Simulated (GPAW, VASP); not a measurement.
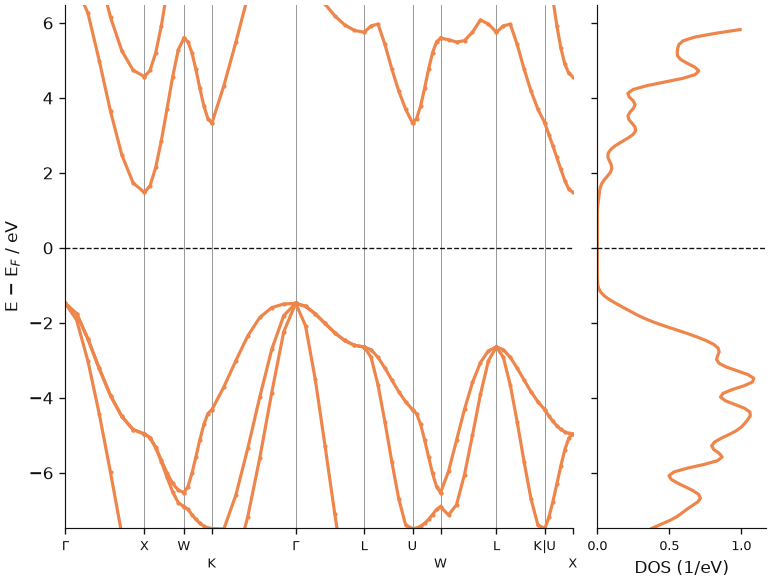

Band structure and density of states. Energies are counted from the Fermi level, put mid-gap where there is a gap. The DOS curve is built from the levels of the k mesh with Gaussians 0.55 eV wide, which also blur the band edges; ripples of that width can come from the mesh.

### Which of these calculations gave it?
A. rocksalt RbCl, space group Fm-3m, 2 atoms in the primitive cell (cubic a = 6.548 Å); PBE
B. antifluorite-type Mg$_{2}$Ge, space group Fm-3m (No. 225), 3 atoms in the primitive cell (cubic a = 6.378 Å); PBEsol
C. zincblende SiC, space group F-43m (No. 216), 2 atoms in the primitive cell (cubic a = 4.379 Å); PBE0

C. The material is gapped. The gap along this path is 2.96 eV and indirect, from the valence-band top at Γ to the conduction-band bottom at X; the smallest direct gap is 6.44 eV, at X. Three bands meet at the valence-band top at Γ: it is triply degenerate (spin aside). The direct gaps are 8.39 eV at L, 12.12 eV at W and 7.64 eV at K. A face-centred cubic lattice: the path Γ–X–W–K–Γ–L–U–W–L–K|U–X runs through the special points of its Brillouin zone.

Computed with VASP 6.6.1: PBE0, VASP PAW PBE potentials, release 64 (Si, C), no spin polarisation, no spin-orbit coupling, 10×10×10 k mesh, 450 eV cutoff.

The PAW data sets were made with another functional. The cell was derived from a database entry in an earlier step, so it needn't be the measured one.

Wall times: PBE band structure in GPAW (2 atoms), 72 s on one thread of Arm Neoverse V1. The times give a sense of scale, and aren't a controlled comparison. The hosts were shared, so the times are rough.
